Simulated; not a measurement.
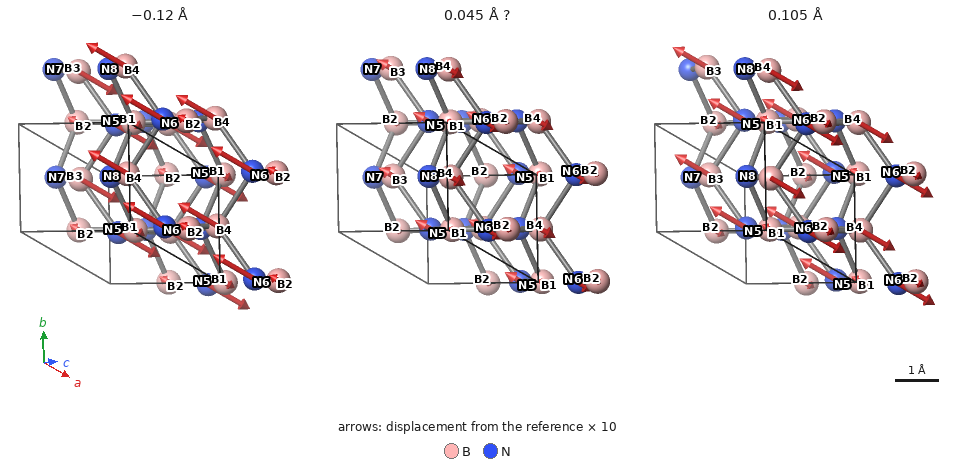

Crystalline BN (P6_3mc): a normal mode of wave vector (0, 0, 1/2) of the primitive cell, folded into a doubled cell, (one arbitrary combination within a set of 4 degenerate modes) is frozen in with the cell fixed, the amplitude being the largest displacement of an atom. A ball-and-stick model of the cell of the calculation, repeated 2 × 2 × 1 with one cell outlined, seen along the c axis, with a slight tilt. Red arrows: displacements from the reference.

Computed with DFT PBE, scalar-relativistic, plane waves, PAW. (plane-wave cutoff 420 eV; k-point mesh 12 × 12 × 4; occupations gaussian; smearing width 0.05 eV; no spin polarisation). Energies (free energies at the smearing named) are counted from the relaxed crystal.

```json
{"largest displacement (Å)": "−0.120", "E − E(ref) (meV/cell)": "147.5"}
{"largest displacement (Å)": "−0.060", "E − E(ref) (meV/cell)": "36.9"}
{"largest displacement (Å)": "0.000", "E − E(ref) (meV/cell)": "0.0"}
{"largest displacement (Å)": "0.015", "E − E(ref) (meV/cell)": "2.3"}
{"largest displacement (Å)": "0.030", "E − E(ref) (meV/cell)": "9.2"}
{"largest displacement (Å)": "0.045", "E − E(ref) (meV/cell)": "?"}
{"largest displacement (Å)": "0.075", "E − E(ref) (meV/cell)": "57.7"}
{"largest displacement (Å)": "0.090", "E − E(ref) (meV/cell)": "83.0"}
{"largest displacement (Å)": "0.105", "E − E(ref) (meV/cell)": "113.0"}
```

**Estimate the missing energy from the other rows, and compare with the calculation.**

A straight line between the two neighbours gives 25.4 meV/cell. A cubic through the four nearest rows (0.015, 0.030, 0.075, 0.090) gives, with Lagrange weights, (−0.3000)(2.3) + (1.0000)(9.2) + (0.5000)(57.7) + (−0.2000)(83.0) = 20.8 meV/cell. The calculation gives 20.8 meV/cell, so the cubic is right to the digits shown and the straight line 4.6 meV/cell too high, as the curve bends upwards here.

The whole profile:

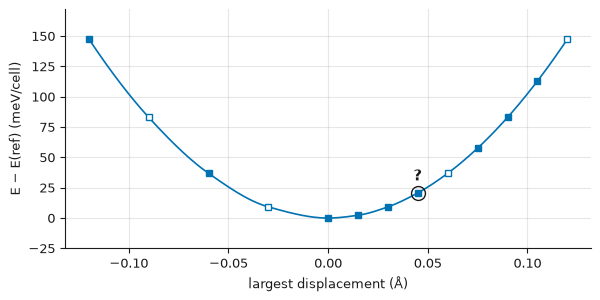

Wall times, where recorded: PBE single point (9 runs, 8 atoms), 1.4 to 2.7 s each; PBE phonon run, 11 s. They ran on 2 threads of AMD EPYC 9R45 (Zen 5). Launch command: `dft run input.yaml --threads 2 --pin off --max-ram 5120MiB --backend cpu --events-out ev --progress --plain --runs-dir out`. Each time covers all that its run computed. The hosts were shared with other jobs. The program was a development build.
